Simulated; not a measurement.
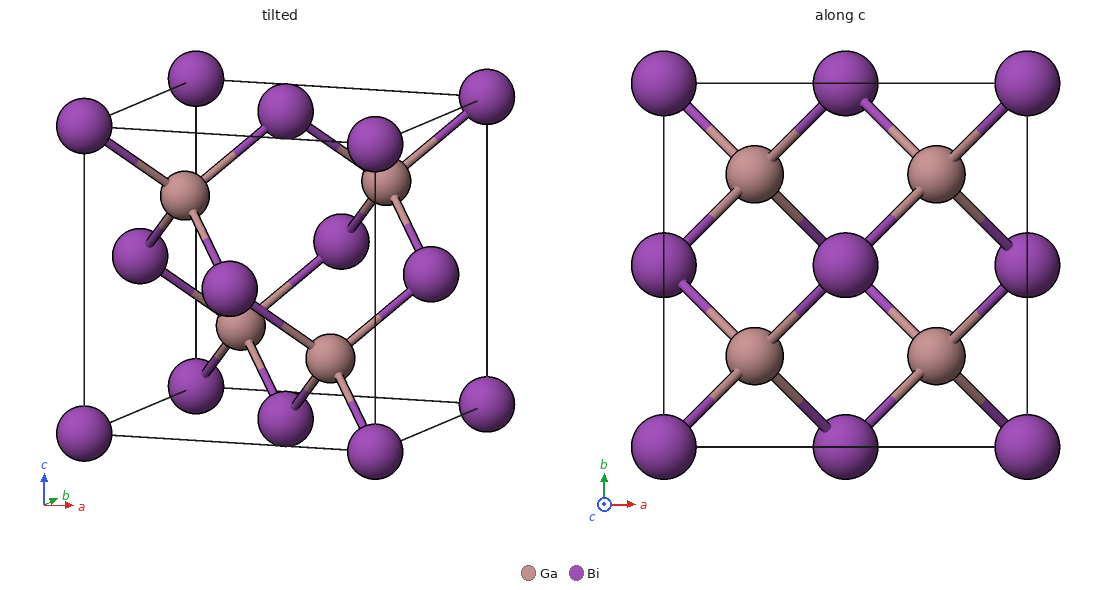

This ball-and-stick model is shown slightly off an axis and along the c axis. Atoms at the boundary of the conventional unit cell (the box) are drawn once for each face, edge or corner they touch.

GaBi, space group F-43m (No. 216), a = 6.66 Å, b = 6.66 Å, c = 6.66 Å, α = 90.00°, β = 90.00°, γ = 90.00°.

Method used: DFT PBE, scalar-relativistic, plane waves, PAW. It ran with wavefunction cutoff 420 eV, k-points about 0.14 Å⁻¹ apart, Gaussian smearing of 0.1 eV, no spin polarisation.

### Is it conducting or gapped at this level?

No gap: in this calculation bands cross the Fermi level.

### Would the cell expand or shrink if it could?

The computed pressure is -2.8 GPa (stretched: it would shrink).

Provenance: a structure listed in the Materials Project. The cell was then strained or its atoms displaced on purpose. It was run through an electronic-structure code as a DFT input.

Cost: the PBE single point behind this (2 atoms in its input) took 15 s of wall time on one thread of Arm Neoverse V1. The host was shared with other jobs. The program was a development build.
